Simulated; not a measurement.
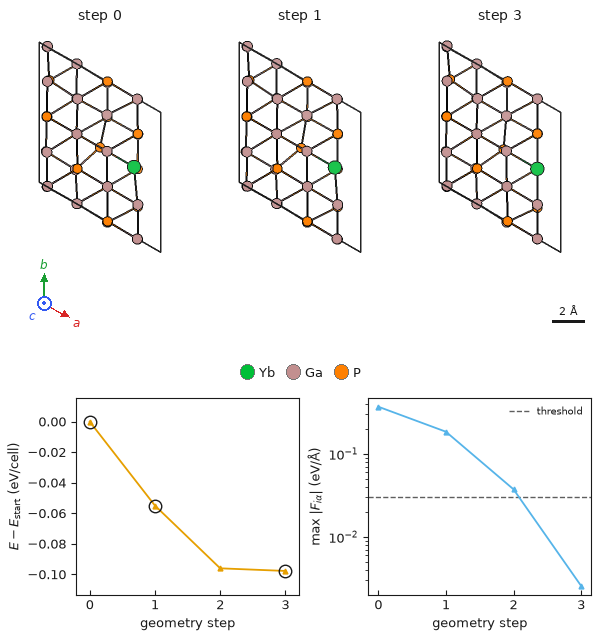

Frames of a relaxation of a defect cell of composition YbGa$_{15}$P$_{16}$ (cell charge −1), marked on the history of the run. A ball-and-stick model of the cell of the calculation (origin shifted), seen along the c axis.

Computed with DFT PBE+U, scalar-relativistic, plane waves, PAW. (plane-wave cutoff 420 eV; k-point mesh 2 × 2 × 2; occupations gaussian; smearing width 0.02 eV; mesh shifted by (0.5, 0.5, 0.5); U Yb 6.0 eV; no spin polarisation; atoms relaxed in a fixed cell; force threshold 0.03 eV/Å; at most 40 steps)

Q: What happens along the run?

A: Over 3 geometry steps the energy falls by 97.7 meV per cell of the calculation. Largest force component: 0.37 eV/Å at the start, 0.0026 eV/Å at the end. The atom that moves furthest is a P atom (0.28 Å along +a). Largest moves by element: P 0.28 Å, Yb 0.26 Å, Ga 0.08 Å. The cell doesn't change. Near-neighbour distances that change, for instance: Ga–P 2.357 → 2.332 Å, P–Yb 2.677 → 2.654 Å, Ga–P 2.375 → 2.395 Å, Ga–P 2.373 → 2.363 Å. Among the angles between lasting bonds that change: P–Ga–P 95.1° → 104.5°, Yb–P–Ga 96.8° → 104.3°, Yb–P–Ga 111.9° → 104.5°. The run took 35 s on 8 threads of Arm Neoverse V2 (shared host), peak memory 1.6 GiB. From step 0 to 1: a P atom moves most (0.10 Å), energy −55.0 meV per cell of the calculation. From step 1 to 3: the Yb atom moves most (0.19 Å), energy −42.8 meV per cell of the calculation.

Limits of the set-up: the cell is charged, on a uniform background, and energies carry no finite-size correction.
